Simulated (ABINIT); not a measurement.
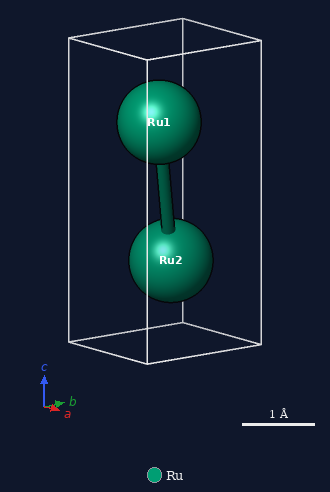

Fig. 1: The structure as given in the input (ball-and-stick view of the cell of the calculation, seen slightly off an axis; atoms are numbered from 1 in the order of the input). Near neighbours in the crystal (not all of them lie inside the picture): Ru has 12 Ru at 2.65 to 2.71 Å.

Run report: Ru, geometry relaxation (part 1 of 2)

Ru (2 atoms in the cell), computed with Kohn-Sham DFT of a periodic cell, r2SCAN, JTH PAW PBE v2.0, no spin polarisation (ABINIT 10.8.3).

The structure derives from an entry of the Crystallography Open Database.

## Input
```
pp_dirpath "./"
pseudos "Ru.GGA_PBE-JTH.xml"

acell 3*1.0 Angstrom
rprim
     2.7058000000     0.0000000000     0.0000000000
    -1.3529000000     2.3432915376     0.0000000000
     0.0000000000     0.0000000000     4.2819000000
ntypat 1
znucl 44
natom 2
typat 1 1
xred
     0.6666666667     0.3333333333     0.7500000000
     0.3333333333     0.6666666667     0.2500000000
chkprim 0
chksymtnons 0
tolsym 1.0e-6

ecut 18.0
pawecutdg 36.0

kptopt 1
ngkpt 9 9 5
nshiftk 1
shiftk 0.0 0.0 0.0

ixc -497498
usekden 1
pawxcdev 0

nband 20
occopt 3
tsmear 0.00183747

nstep 100
tolvrs 1.0e-7

iomode 3
prtwf 0
prtden 0
prteig 0
prtebands 0
enunit 2

ionmov 22
ntime 60
tolmxf 0.0005
optcell 2
dilatmx 1.08
ecutsm 0.5
```

Launch command:
```bash
abinit run.abi > log 2>&1
```

## Output
```
.Version 10.8.3 of ABINIT
 Symmetries : space group P6_3/m m c (#194); Bravais hP (primitive hexag.)
================================================================================
 Values of the parameters that define the memory need of the present run
     intxc =       0    ionmov =      22      iscf =      17    lmnmax =      18
     lnmax =       6     mgfft =      36  mpssoang =       3    mqgrid =    3001
     natom =       2  nloc_mem =       2    nspden =       1   nspinor =       1
    nsppol =       1      nsym =      24    n1xccc =       1    ntypat =       1
    occopt =       3   xclevel =       2
       mpw =         853          nfft =       20736          nkpt =          36
 PAW method is used; the additional fine FFT grid is defined by:
   mgfftf=        48    nfftf =     43200
================================================================================
================================================================================

--------------------------------------------------------------------------------
------------- Echo of variables that govern the present computation ------------
--------------------------------------------------------------------------------
 -outvars: echo values of preprocessed input variables --------
            acell      1.8897261259E+00  1.8897261259E+00  1.8897261259E+00 Bohr
              amu      1.01070000E+02
          chkprim           0
      chksymtnons           0
          dilatmx      1.08000000E+00
             ecut      1.80000000E+01 Hartree
           ecutsm      5.00000000E-01 Hartree
           enunit           2
           ionmov          22
              ixc     -497498
         kptrlatt        9    0    0      0    9    0      0    0    5
          kptrlen      4.04580915E+01
            natom           2
            nband          20
            ngfft          24      24      36
          ngfftdg          30      30      48
             nkpt          36
            nstep         100
             nsym          24
            ntime          60
           ntypat           1
           occopt           3
          optcell           2
        pawecutdg      3.60000000E+01 Hartree
         pawxcdev           0
           prtden           0
        prtebands           0
           prteig           0
          prtkden           1
            prtwf           0
            rprim      2.7058000000E+00  0.0000000000E+00  0.0000000000E+00
                      -1.3529000000E+00  2.3432915376E+00  0.0000000000E+00
                       0.0000000000E+00  0.0000000000E+00  4.2819000000E+00
          spgroup         194
           tolmxf      5.00000000E-04
           tolsym      1.00000000E-06
           tolvrs      1.00000000E-07
           tsmear      1.83747000E-03 Hartree
            typat      1  1
          usekden           1
           useylm           1
           xangst      1.3529000000E+00  7.8109717920E-01  3.2114250000E+00
                      -2.9837281572E-16  1.5621943584E+00  1.0704750000E+00
            xcart      2.5566104757E+00  1.4760597464E+00  6.0687137239E+00
                      -5.6384290513E-16  2.9521194928E+00  2.0229045746E+00
             xred      6.6666666667E-01  3.3333333333E-01  7.5000000000E-01
                       3.3333333333E-01  6.6666666667E-01  2.5000000000E-01
            znucl       44.00000

================================================================================

 chkinp: Checking input parameters for consistency.

================================================================================
== DATASET  1 ==================================================================

--- !DatasetInfo
iteration_state: {dtset: 1, }
dimensions: {natom: 2, nkpt: 36, mband: 20, nsppol: 1, nspinor: 1, nspden: 1, mpw: 853, }
cutoff_energies: {ecut:  18.0, pawecutdg:  36.0, }
electrons: {nelect:   3.20000000E+01, charge:   0.00000000E+00, occopt:   3.00000000E+00, tsmear:   1.83747000E-03, }
meta: {optdriver: 0, ionmov: 22, optcell: 2, iscf: 17, paral_kgb: 0, }
...

 Real(R)+Recip(G) space primitive vectors, cartesian coordinates (Bohr,Bohr^-1):
 R(1)=  5.1132210  0.0000000  0.0000000  G(1)=  0.1955714  0.1129132  0.0000000
 R(2)= -2.5566105  4.4281792  0.0000000  G(2)=  0.0000000  0.2258265  0.0000000
 R(3)=  0.0000000  0.0000000  8.0916183  G(3)=  0.0000000  0.0000000  0.1235847
 Unit cell volume ucvol=  1.8321252E+02 bohr^3
 Angles (23,13,12)=  9.00000000E+01  9.00000000E+01  1.20000000E+02 degrees

 Coarse grid specifications (used for wave-functions):

 getcut: wavevector=  0.0000  0.0000  0.0000  ngfft=  24  24  36
         ecut(hartree)=     20.995   => boxcut(ratio)=   2.15696

 Fine grid specifications (used for densities):

 getcut: wavevector=  0.0000  0.0000  0.0000  ngfft=  30  30  48
         ecut(hartree)=     41.990   => boxcut(ratio)=   2.01283

--- Pseudopotential description ------------------------------------------------
- pspini: atom type   1  psp file is ./Ru.GGA_PBE-JTH.xml
 Pseudopotential format is: paw10
 basis_size (lnmax)=  6 (lmn_size= 18), orbitals=   0   0   1   1   2   2
 Spheres core radius: rc_sph= 2.21046734
 Shapefunction is SIN type: shapef(r)=[sin(pi*r/rshp)/(pi*r/rshp)]**2
 Radius for shape functions =  2.00219127
 Compensation charge density is not taken into account in XC energy/potential

   2.05817936E+03                                ecore*ucvol(ha*bohr**3)
--------------------------------------------------------------------------------

================================================================================

=== [ionmov=22] Limited-memory Broyden-Fletcher-Goldfarb-Shanno method
================================================================================

--- Iteration: ( 1/60) Internal Cycle: (1/1)
--------------------------------------------------------------------------------

---SELF-CONSISTENT-FIELD CONVERGENCE--------------------------------------------

--- !BeginCycle
iteration_state: {dtset: 1, itime: 1, icycle: 1, }
solver: {iscf: 17, nstep: 100, nline: 4, wfoptalg: 10, }
tolerances: {tolvrs: 1.00E-07, }
...

     iter   Etot(hartree)      deltaE(h)  residm     nres2
 ETOT  1  -159.38035789177    -1.594E+02 5.294E+00 8.515E+00
 ETOT  2  -160.69018916697    -1.310E+00 9.579E-02 1.281E+00
 ETOT  3  -160.69432692004    -4.138E-03 1.361E-02 5.291E-02
 ETOT  4  -160.69475921093    -4.323E-04 2.962E-03 1.091E-02
 ETOT  5  -160.69484152414    -8.231E-05 2.395E-03 9.224E-03
 ETOT  6  -160.69481292655     2.860E-05 2.157E-03 2.778E-04
 ETOT  7  -160.69481396081    -1.034E-06 4.282E-04 2.976E-05
 ETOT  8  -160.69481397433    -1.352E-08 1.031E-03 7.897E-07
 ETOT  9  -160.69481398637    -1.204E-08 3.954E-04 1.487E-07
 ETOT 10  -160.69481398513     1.242E-09 4.645E-04 2.536E-08

 At SCF step   10       nres2   =  2.54E-08 < tolvrs=  1.00E-07 =>converged.

Result for kinetic energy density :

--------------------------------------------------------------------------------
 Total kinetic energy density [Ha/Bohr^3]
)     Maximum=    6.2782E-01  at reduced coord.    0.8000    0.4333    0.7500
)     Minimum=    1.3080E-02  at reduced coord.    0.0000    0.0000    0.0000
   Integrated=    2.3101E+01
--------------------------------------------------------------------------------

 Cartesian components of stress tensor (hartree/bohr^3)
  sigma(1 1)=  1.49650250E-05  sigma(3 2)=  0.00000000E+00
  sigma(2 2)=  1.49650229E-05  sigma(3 1)=  0.00000000E+00
  sigma(3 3)=  4.83849186E-05  sigma(2 1)=  0.00000000E+00

--- !ResultsGS
iteration_state: {dtset: 1, itime: 1, icycle: 1, }
comment   : Summary of ground state results
lattice_vectors:
- [  5.1132210,   0.0000000,   0.0000000, ]
- [ -2.5566105,   4.4281792,   0.0000000, ]
- [  0.0000000,   0.0000000,   8.0916183, ]
lattice_lengths: [   5.11322,    5.11322,    8.09162, ]
lattice_angles: [ 90.000,  90.000, 120.000, ] # degrees, (23, 13, 12)
lattice_volume:   1.8321252E+02
convergence: {deltae:  1.242E-09, res2:  2.536E-08, residm:  4.645E-04, diffor: null, }
etotal    :  -1.60694814E+02
entropy   :   0.00000000E+00
fermie    :   5.28428858E-01
cartesian_stress_tensor: # hartree/bohr^3
- [  1.49650250E-05,   0.00000000E+00,   0.00000000E+00, ]
- [  0.00000000E+00,   1.49650229E-05,   0.00000000E+00, ]
- [  0.00000000E+00,   0.00000000E+00,   4.83849186E-05, ]
pressure_GPa:  -7.6804E-01
xred      :
- [  6.6667E-01,   3.3333E-01,   7.5000E-01, Ru]
- [  3.3333E-01,   6.6667E-01,   2.5000E-01, Ru]
cartesian_forces: # hartree/bohr
- [  5.26604512E-29,   6.08070513E-29,  -2.59976312E-31, ]
- [ -5.26604512E-29,  -6.08070513E-29,   2.59976312E-31, ]
force_length_stats: {min:   8.04405880E-29, max:   8.04405880E-29, mean:   8.04405880E-29, }
...

 Integrated electronic density in atomic spheres:
 ------------------------------------------------
 Atom  Sphere_radius  Integrated_density
    1        2.21047         13.70463267
    2        2.21047         13.70463267

---OUTPUT-----------------------------------------------------------------------

 Cartesian coordinates (xcart) [bohr]
  2.55661047574064E+00  1.47605974640711E+00  6.06871372389340E+00
 -5.63842905129797E-16  2.95211949281422E+00  2.02290457463113E+00
 Reduced coordinates (xred)
  6.66666666666666E-01  3.33333333333333E-01  7.50000000000000E-01
  3.33333333333333E-01  6.66666666666666E-01  2.50000000000000E-01
 Cartesian forces (fcart) [Ha/bohr]; max,rms= 6.08071E-29 4.64424E-29 (free atoms)
  5.26604511853598E-29  6.08070513339895E-29 -2.59976311657329E-31
 -5.26604511853598E-29 -6.08070513339895E-29  2.59976311657329E-31
 Gradient of E wrt nuclear positions in reduced coordinates (gred)
 -2.69264522315439E-28 -1.34632261157719E-28  2.10362908058936E-30
  2.69264522315439E-28  1.34632261157719E-28 -2.10362908058936E-30
 Scale of Primitive Cell (acell) [bohr]
  1.88972612590778E+00  1.88972612590778E+00  1.88972612590778E+00
 Real space primitive translations (rprimd) [bohr]
  5.11322095148128E+00  0.00000000000000E+00  0.00000000000000E+00
 -2.55661047574064E+00  4.42817923922134E+00  0.00000000000000E+00
  0.00000000000000E+00  0.00000000000000E+00  8.09161829852453E+00
 Unitary Cell Volume (ucvol) [Bohr^3]=  1.83212516134979E+02
 Angles (23,13,12)= [degrees]
  9.00000000000000E+01  9.00000000000000E+01  1.19999999999576E+02
 Lengths [Bohr]
  5.11322095148128E+00  5.11322095154685E+00  8.09161829852453E+00
 Stress tensor in cartesian coordinates (strten) [Ha/bohr^3]
  1.49650250009167E-05  0.00000000000000E+00  0.00000000000000E+00
  0.00000000000000E+00  1.49650229036222E-05  0.00000000000000E+00
  0.00000000000000E+00  0.00000000000000E+00  4.83849186275059E-05
 Total energy (etotal) [Ha]= -1.60694813985126E+02

--- Iteration: ( 2/60) Internal Cycle: (1/1)
--------------------------------------------------------------------------------

---SELF-CONSISTENT-FIELD CONVERGENCE--------------------------------------------

--- !BeginCycle
iteration_state: {dtset: 1, itime: 2, icycle: 1, }
solver: {iscf: 17, nstep: 100, nline: 4, wfoptalg: 10, }
tolerances: {tolvrs: 1.00E-07, }
...

     iter   Etot(hartree)      deltaE(h)  residm     nres2
 ETOT  1  -160.69487444814    -1.607E+02 1.743E+01 2.963E-02
 ETOT  2  -160.69482672136     4.773E-05 8.444E-02 3.922E-03
 ETOT  3  -160.69482168793     5.033E-06 1.001E-02 1.241E-04
 ETOT  4  -160.69482228896    -6.010E-07 1.440E-03 1.263E-05
 ETOT  5  -160.69482232139    -3.243E-08 1.635E-05 5.622E-07
 ETOT  6  -160.69482232334    -1.953E-09 5.681E-05 1.056E-07
 ETOT  7  -160.69482232319     1.487E-10 5.194E-06 1.457E-09

 At SCF step    7       nres2   =  1.46E-09 < tolvrs=  1.00E-07 =>converged.

Result for kinetic energy density :

--------------------------------------------------------------------------------
 Total kinetic energy density [Ha/Bohr^3]
)     Maximum=    6.2787E-01  at reduced coord.    0.8000    0.4333    0.7500
)     Minimum=    1.3159E-02  at reduced coord.    0.0000    0.0000    0.0000
   Integrated=    2.3107E+01
--------------------------------------------------------------------------------

 Cartesian components of stress tensor (hartree/bohr^3)
  sigma(1 1)= -6.62030077E-06  sigma(3 2)=  0.00000000E+00
  sigma(2 2)= -6.62030288E-06  sigma(3 1)=  0.00000000E+00
  sigma(3 3)=  9.59847370E-06  sigma(2 1)=  0.00000000E+00
```
